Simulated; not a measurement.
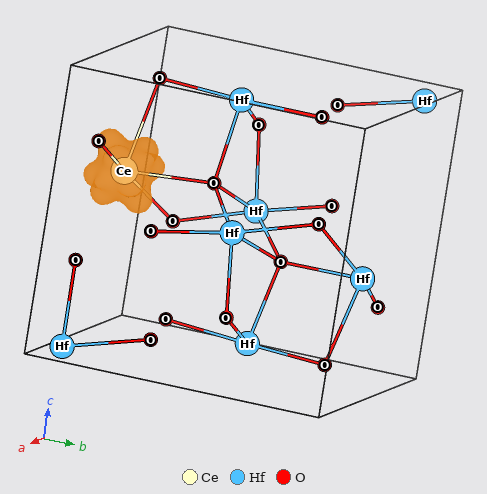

The picture shows: CeHf$_{7}$O$_{16}$ (cell charge −1, with a compensating background) (cell with a defect). Isosurface of the spin density (up minus down) at +0.08 e/Å³ (orange), seen slightly off an axis. Sticks mark near contacts.

The SCF solution may not be the lowest one; Hubbard U of 5 eV on Ce f only; spin-polarised.

Method: DFT PBE+U, scalar-relativistic, plane waves, PAW.

Core electrons are frozen (PAW), and the valence fields are smoothed inside the atomic spheres.

```xyz
24
Lattice="-4.2678 0.0000 -5.2716 5.1609 5.2121 -0.0053 5.1609 -5.2121 -0.0053" Properties=species:S:1:pos:R:3 pbc="T T T"
Ce    1.6603   -2.7295   -1.5304
Hf    1.6923    2.3994   -1.5342
Hf    3.9503   -0.2057   -1.0667
Hf    9.0246   -0.1813   -1.1129
Hf    4.4054   -2.3824   -3.7590
Hf    4.3159    2.8408   -3.7285
Hf   -3.0304    0.2465   -4.1872
Hf    2.1489    0.2157   -4.1609
O    -1.8331   -1.2154   -5.2367
O     7.4852   -1.3520   -0.1065
O     3.3907   -4.0198   -2.6410
O     3.2681    1.2890   -2.4932
O    -1.4214    1.3890   -5.1912
O     3.7704    1.2862   -5.0822
O     2.9326   -1.1585   -2.8002
O     2.5977    3.9789   -2.7353
O     0.8897   -3.4706   -3.6312
O     1.0025    1.7908   -3.5157
O     5.5836   -0.8870   -4.4920
O     0.4346   -0.8744   -4.3464
O     5.0499   -1.8420   -1.7544
O     4.8272    3.4392   -1.8261
O     5.6790    0.6783   -0.8094
O     0.5564    0.7650   -0.9173
```

Question: Where is the spin, and how is it ordered?

Answer: The largest spin moments sit on Ce: +0.9 μB in one cell of 24 atoms: a single local moment. The cell of the calculation (24 atoms) carries 1.0 μB of net spin moment.

Timing: the PBE+U relaxation behind this (24 atoms in its input) took 3.8 min on 8 threads of Intel Xeon at 2.5 GHz (Skylake/Cascade Lake), with a peak memory of 2.1 GiB. Command: `dft run input.yaml --threads 8 --pin off --max-ram 16384MiB --backend cpu --events-out ev --progress --plain --runs-dir out`. The host was shared, and the program was a development build.
